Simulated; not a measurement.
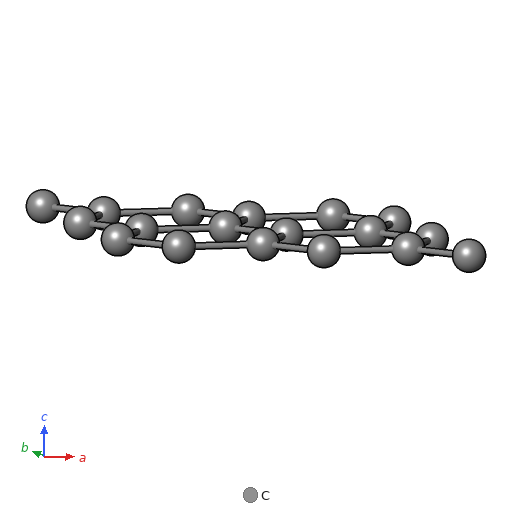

System: C, space group P6/mmm (No. 191). The picture shows the slab (repeated in the plane, vacuum cut away).

The given structure:
```xyz
2
Lattice="2.4562 0.0000 0.0000 -1.2281 2.1271 0.0000 0.0000 0.0000 8.5238" Properties=species:S:1:pos:R:3 pbc="T T T"
C     0.0000    1.4181    0.0000
C     1.2281    0.7090    0.0000
```

How it was computed, with an electronic-structure code: one atom of a crystal moved over a plane, all else fixed, by plane-wave density functional theory with PAW datasets, free energies less that of the undisturbed cell. Level: LDA, no spin polarisation.

- wave cutoff: 420 eV
- k mesh: 24×24×6
- occupations: Gaussian
- smearing width: 0.15 eV
- k shift: (0, 0, 0) (mesh steps)
- start: as given
- moved atom: 1
- direction 1: (1, 0, 0) (Cartesian unit vector)
- direction 2: (0, 0, 1) (Cartesian unit vector)

Predict the map of the energy change over displacement d2 and displacement d1. The grid: displacement d2 −0.6, −0.3, 0, 0.3, 0.6 Å; displacement d1 −0.6, −0.3, 0, 0.3, 0.6 Å.

At the origin the energy is lower than all eight neighbouring grid points, so a minimum lies at or close to the given structure. The energy change is least, 0.0 eV/cell, at displacement d2 of 0 Å and displacement d1 of 0 Å, and largest, 10.4 eV/cell, at displacement d2 of 0 Å and displacement d1 of −0.6 Å (and at equivalent points). Near the origin the softest direction lies along displacement d2; the curvature across the valley is 3.0 times that along it.

Energy change (eV/cell); rows displacement d1 (Å), columns displacement d2 (Å):
```json
{"": "-0.6", "-0.6": "7.0", "-0.3": "9.0", "0": "10.4", "0.3": "9.0", "0.6": "7.0"}
{"": "-0.3", "-0.6": "4.0", "-0.3": "2.7", "0": "2.4", "0.3": "2.7", "0.6": "4.0"}
{"": "0", "-0.6": "3.2", "-0.3": "0.8", "0": "0.0", "0.3": "0.8", "0.6": "3.2"}
{"": "0.3", "-0.6": "4.0", "-0.3": "2.7", "0": "2.4", "0.3": "2.7", "0.6": "4.0"}
{"": "0.6", "-0.6": "7.0", "-0.3": "9.0", "0": "10.4", "0.3": "9.0", "0.6": "7.0"}
```

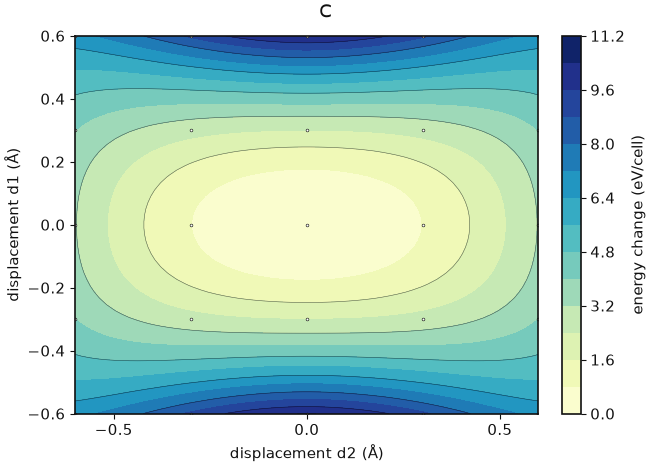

Caveats: atoms far too close at some points of the scan; reference crystal is not relaxed.

Cost: 9 of the runs behind this (LDA single point; inputs of 2 atoms) took 18 s to 1.7 min of wall time each (median 78 s), on one thread of Intel Xeon at 2.5 GHz (Skylake/Cascade Lake). Launch command: `dft run input.yaml --threads 1 --pin off --max-ram 2560MiB --backend cpu --events-out ev --progress --plain --runs-dir out`. The hosts were shared with other jobs. The program was a development build.
